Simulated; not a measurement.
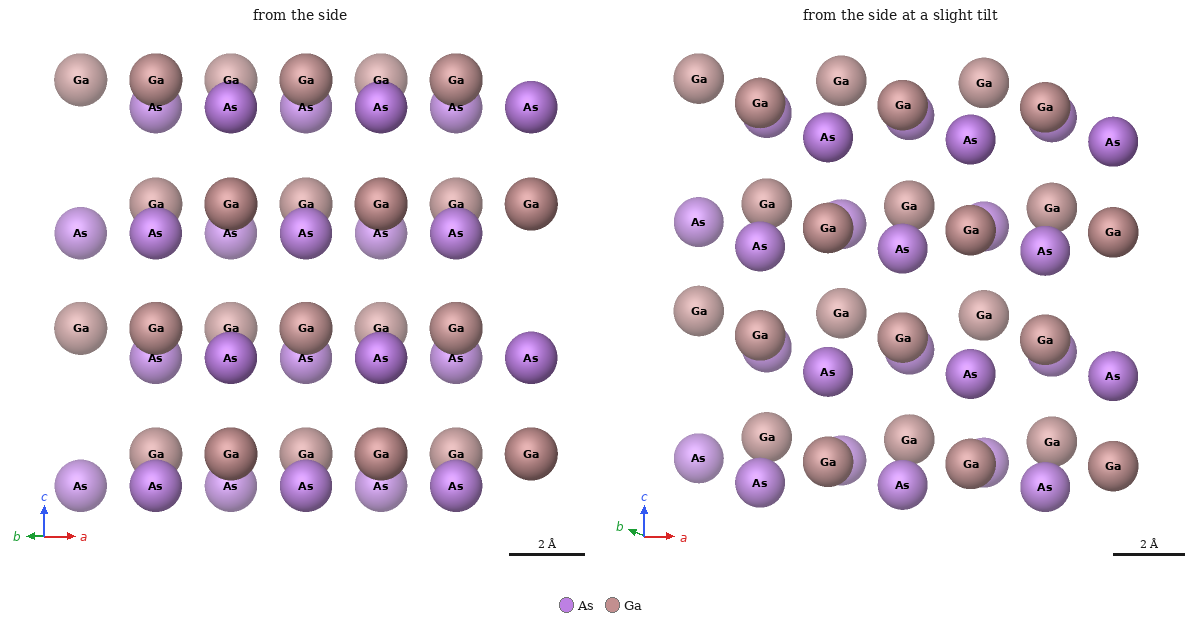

A spheres-only picture of a periodic slab, seen from the side and from the side at a slight tilt. The surface normal points up in side views; the vacuum is left out. 3×2 cells are drawn in the plane, with atoms at the edges repeated.

The cell holds 4 Ga, 4 As. The slab was cut from bulk GaAs (P6_3mc).

Which elements lie outermost on each side?

The top face ends in Ga, the bottom face in As. The faces differ, so the slab can carry a dipole.

How far apart are the outermost atoms along the normal?

About 11 Å from the lowest to the highest atom.

What is the stacking of atomic planes, top to bottom?

Eight planes: Ga / As / Ga / As / Ga / As / Ga / As.

Along which plane was the crystal cut?

(0 0 1).

Theory: DFT PBE, scalar-relativistic, plane waves, PAW. Numerical settings: a 420 eV plane-wave basis, 9×9×1 k-mesh, Gaussian smearing of 0.05 eV, no spin polarisation.

What work functions does the calculation give?

3.53 eV at the top and 5.90 eV at the bottom.

The cell started as a structure based on an entry of the Materials Project, from which, or from its relaxed cell, a slab was cut. The atoms were relaxed in a fixed cell with the program, DFT PBE, scalar-relativistic, plane waves, PAW.

Run time: the PBE relaxation behind this (8 atoms in its input) took 3.2 min of wall time on one thread of Arm Neoverse V1, with a peak memory of 0.65 GiB. The command was `dft run input.yaml --threads 1 --pin off --max-ram 2560MiB --backend cpu --events-out ev --progress --plain --runs-dir out`. The host was shared with other jobs. The program was a development build.
